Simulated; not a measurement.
**Run report: LaIrSi, band-structure calculation (part 2 of 2)**

Continued. System: LaIrSi (P2₁3, 12 atoms in the cell). Method: DFT r2SCAN, scalar-relativistic, plane waves, PAW, no spin polarisation; cutoff 500 eV, 4×4×4 k-mesh, Gaussian smearing of 0.05 eV. The structure derives from an entry of the Crystallography Open Database.

## Output, continued
```
  k-point 10: bands = ["-80.0011", "-80.0011", "-80.0011", "-80.0011", "-36.4124", "-36.4124", "-36.4124", "-36.4124", "-36.4083", "-36.4083", "-36.4083", "-36.4083", "-36.1739", "-36.1739", "-36.1739", "-36.1739", "-20.1723", "-20.1723", "-20.1723", "-20.1723", "-3.8521", "-3.8521", "-3.8521", "-3.8521", "-3.4583", "-3.4583", "-3.4583", "-3.4583", "-3.3472", "-3.3472", "-3.3472", "-3.3472", "5.0025", "5.0025", "5.0025", "5.0025", "9.1458", "9.1458", "9.1458", "9.1458", "9.2697", "9.2697", "9.2697", "9.2697", "9.6767", "9.6767", "9.6767", "9.6767", "10.7326", "10.7326", "10.7326", "10.7326", "11.1252", "11.1252", "11.1252", "11.1252", "11.5885", "11.5885", "11.5885", "11.5885", "13.9305", "13.9305", "13.9305", "13.9305", "14.0944", "14.0944", "14.0944", "14.0944", "15.2477", "15.2477", "15.2477", "15.2477", "15.8078", "15.8078", "15.8078", "15.8078", "15.9245", "15.9245", "15.9245", "15.9245", "16.0946", "16.0946", "16.0946", "16.0946", "16.1798", "16.1798", "16.1798", "16.1798", "16.2836", "16.2836", "16.2836", "16.2836", "16.3028", "16.3028", "16.3028", "16.3028", "16.8472", "16.8472", "16.8472", "16.8472", "16.9752", "16.9752", "16.9752", "16.9752", "17.4876", "17.4876", "17.4876", "17.4876", "18.2076", "18.2076", "18.2076", "18.2076"]
--- Löwdin populations: 12 sites ---
  site symbol       q [e]
     0     La     10.6994
     1     La     10.6994
     2     La     10.6994
     3     La     10.6994
     4     Si      4.2432
     5     Si      4.2432
     6     Si      4.2432
     7     Si      4.2432
     8     Ir     16.8453
     9     Ir     16.8453
    10     Ir     16.8453
    11     Ir     16.8453
  spilling = 0.006629 (of n_electrons = 128.000000)
--- Occupation matrices: 4 shells (Löwdin-built; ε = 2.00e-2, provisional) ---
  La0 f_4F: site group C3 (3)
  La0 f_4F -      Tr n = 0.1045  λ = 0.011 0.011 0.012 0.015 0.018 0.018 0.019  [7× z3 0.14 E(0.57)]
  La1 f_4F: site group C3 (3)
  La1 f_4F -      Tr n = 0.1045  λ = 0.011 0.011 0.012 0.015 0.018 0.018 0.019  [7× z3 0.14 E(0.57)]
  La2 f_4F: site group C3 (3)
  La2 f_4F -      Tr n = 0.1045  λ = 0.011 0.011 0.012 0.015 0.018 0.018 0.019  [7× z3 0.14 E(0.57)]
  La3 f_4F: site group C3 (3)
  La3 f_4F -      Tr n = 0.1045  λ = 0.011 0.011 0.012 0.015 0.018 0.018 0.019  [7× z3 0.14 E(0.57)]
  Tr n, λ and their labels are of the run-group-symmetrised matrices; stabiliser: 24 of 24 elements of G0×{1,Θ} (closed), max defect 8.6e-17 at τ = 4.2e-3
```

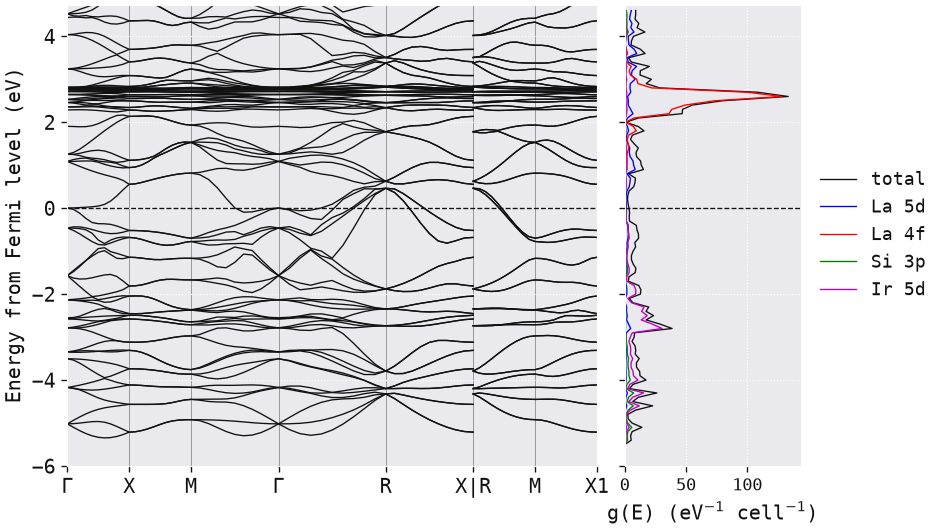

Band structure along Γ–X–M–Γ–R–X|R–M–X1 and density of states (projected on Löwdin-orthogonalised atomic shells), with energies from the Fermi level. Bands cross the Fermi level: a metal at this level of theory.

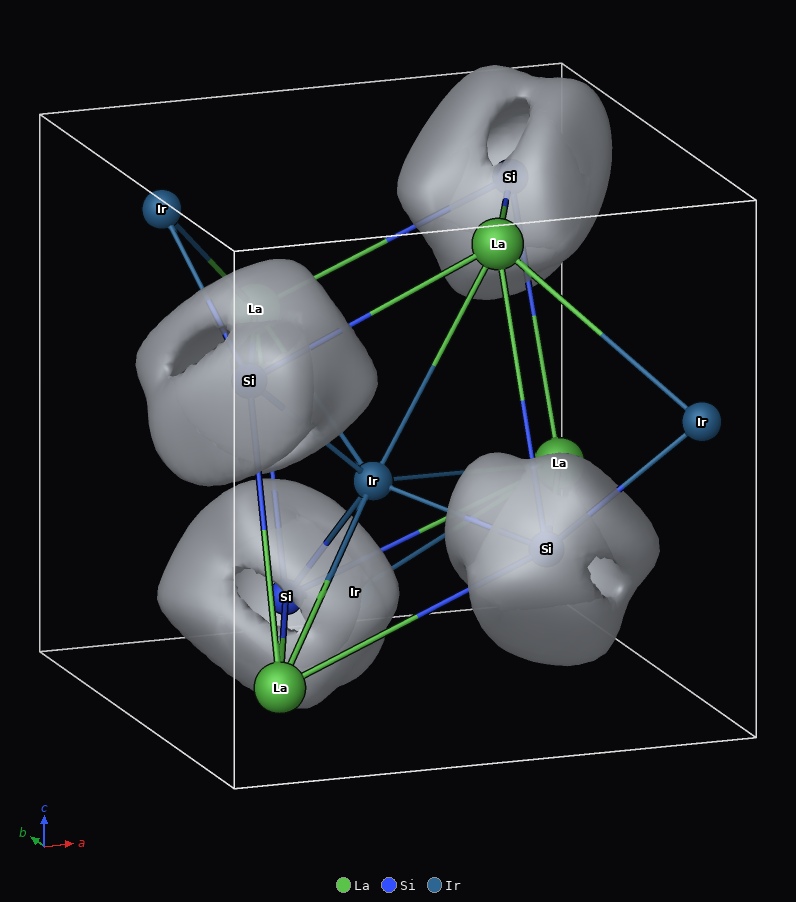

Isosurface of the ELF at 0.6 (grey), seen slightly off an axis. Core shells and regions of very low density are left out. Sticks mark near contacts. The outline is the cell set on symmetry axes. Profiles from the grid: Si–Ir (2.33 Å): the ELF is about 0.50 at the midpoint. La–Ir (3.15 Å): the ELF is about 0.25 at the midpoint; no shared electron pair. The plotted fields are those of the smooth pseudo-waves, so they aren't physical inside the PAW spheres.

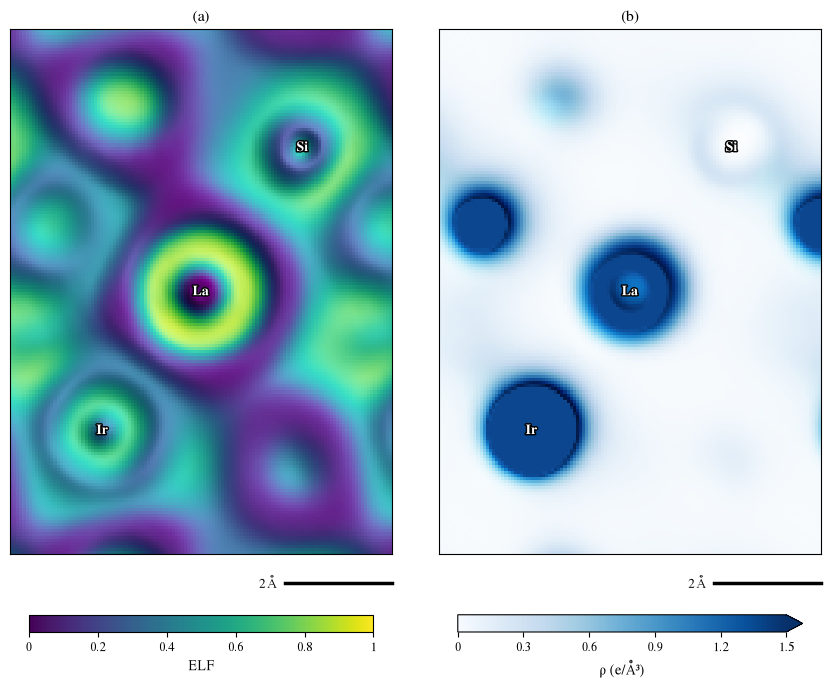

(a) electron localisation function; (b) valence electron density on the (011) plane of the conventional cell. The section cuts through La, Si and Ir sites. La–Ir (3.17 Å): the density is about 0.2 e/Å³ at the midpoint; the ELF is about 0.20 at the midpoint (no localised pair between them). La–Si (3.29 Å): ρ is about 0.13 e/Å³ halfway; the ELF peaks at about 0.65 in the valence shell of Si, 1.0 Å from its nucleus, and drops to about 0.10 between the two atoms; a polar contact without a shared pair, in a metal. Away from the nuclei the density in this plane falls to 0.05 e/Å³ at its lowest. The strong features right at La and Ir lie inside the PAW spheres (semicore, d or f shells) and say nothing about bonding.

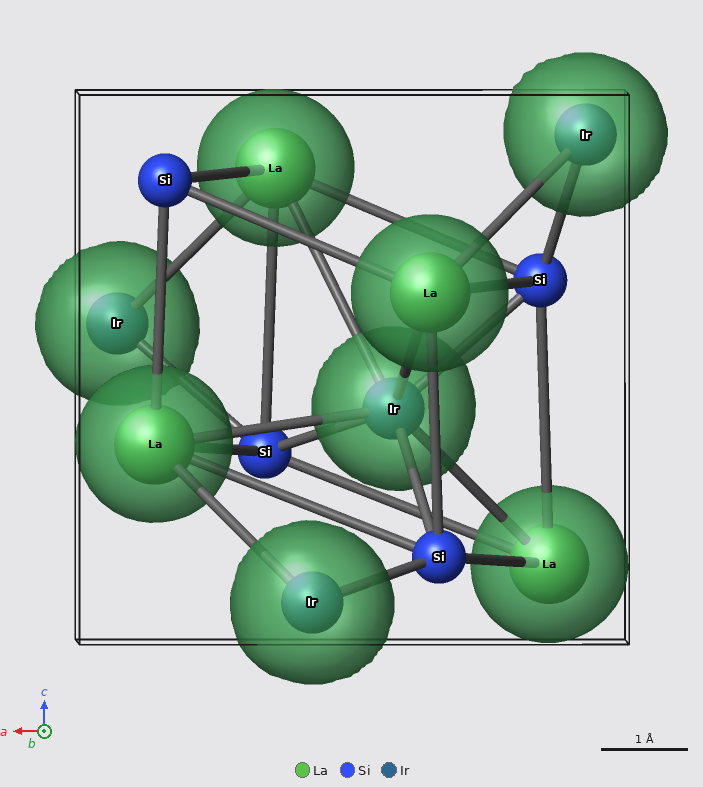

Isosurface of the valence pseudo-density at 1 e/Å³ (green), seen at an oblique angle. Sticks mark near contacts. The outline is the cell set on symmetry axes. At this value the density breaks into separate islands; it holds about 55 % of the electrons treated as valence (semicore included). It is pinched off along the Si–Ir (2.33 Å), La–Ir (3.15 Å), La–Si (3.29 Å) and La–Si (3.36 Å) contacts. On the grid the lowest density along these lines, outside the cores, is 0.55 e/Å³ (Si–Ir, 2.33 Å), 0.22 e/Å³ (La–Ir, 3.15 Å), 0.13 e/Å³ (La–Si, 3.29 Å) and 0.14 e/Å³ (La–Si, 3.36 Å).

The run was set up as follows.

## The input
```yaml
crystal:
  lattice:
    - [6.4138761381, 0.0, 0.0]
    - [0.0, 6.4138761381, 0.0]
    - [0.0, 0.0, 6.4138761381]
  atoms:
    - { symbol: La, position: [0.1391638995, 0.1391638995, 0.1391638995] }
    - { symbol: La, position: [0.3608361005, 0.8608361005, 0.6391638995] }
    - { symbol: La, position: [0.6391638995, 0.3608361005, 0.8608361005] }
    - { symbol: La, position: [0.8608361005, 0.6391638995, 0.3608361005] }
    - { symbol: Si, position: [0.8433121899, 0.8433121899, 0.8433121899] }
    - { symbol: Si, position: [0.6566878101, 0.1566878101, 0.3433121899] }
    - { symbol: Si, position: [0.3433121899, 0.6566878101, 0.1566878101] }
    - { symbol: Si, position: [0.1566878101, 0.3433121899, 0.6566878101] }
    - { symbol: Ir, position: [0.4241457197, 0.4241457197, 0.4241457197] }
    - { symbol: Ir, position: [0.0758542803, 0.5758542803, 0.9241457197] }
    - { symbol: Ir, position: [0.9241457197, 0.0758542803, 0.5758542803] }
    - { symbol: Ir, position: [0.5758542803, 0.9241457197, 0.0758542803] }
basis:
  ecutwfc: 500
  ecutrho_ratio: 4
kpoints:
  mp_grid: { grid: [4, 4, 4] }
  band_path:
    path:
      - [[0.0, 0.0, 0.0], [0.0, 0.5, 0.0], [0.5, 0.5, 0.0], [0.0, 0.0, 0.0], [0.5, 0.5, 0.5], [0.0, 0.5, 0.0]]
      - [[0.5, 0.5, 0.5], [0.5, 0.5, 0.0], [0.5, 0.0, 0.0]]
    npoints: 10
hamiltonian:
  xc: r2scan
scf:
  occupations: { method: gaussian, width: 0.05 }
  n_extra_bands: 48
output:
  forces: true
  stress: true
  eigenvalues: true
  populations: true
  hubbard: { sites: [{ species: La, l: f }] }
  dos: { projected: true, de: 0.02, nscf_kmesh: { grid: [6, 6, 6] } }
  bader: false
  write_density: true
  write_potential: true
  elf: true
  volumetric_format: npy
```

Launched with:
```bash
dft run input.yaml --threads 4 --pin off --max-ram 8192MiB --backend cpu --events-out ev --progress --plain --runs-dir out
```

## Key numbers

```tsv
quantity	value
outcome	converged
space group (tolerance 0.01 Å)	P2₁3 (198)
electrons treated	128
free energy	−75423.0102 eV
Fermi energy	13.468 eV
gap on the k-point mesh	none (metallic)
pressure	0.01 GPa
largest force (length of the vector)	0.012 eV/Å
hardware	4 threads of Intel Xeon @ 2.50GHz (Skylake/Cascade Lake), 32 GiB of memory available, shared host
wall time	83 s (CPU time 5.3 min)
peak memory	2.5 GiB
```

## Notes

Spin–orbit coupling is left out, which matters for Ir.
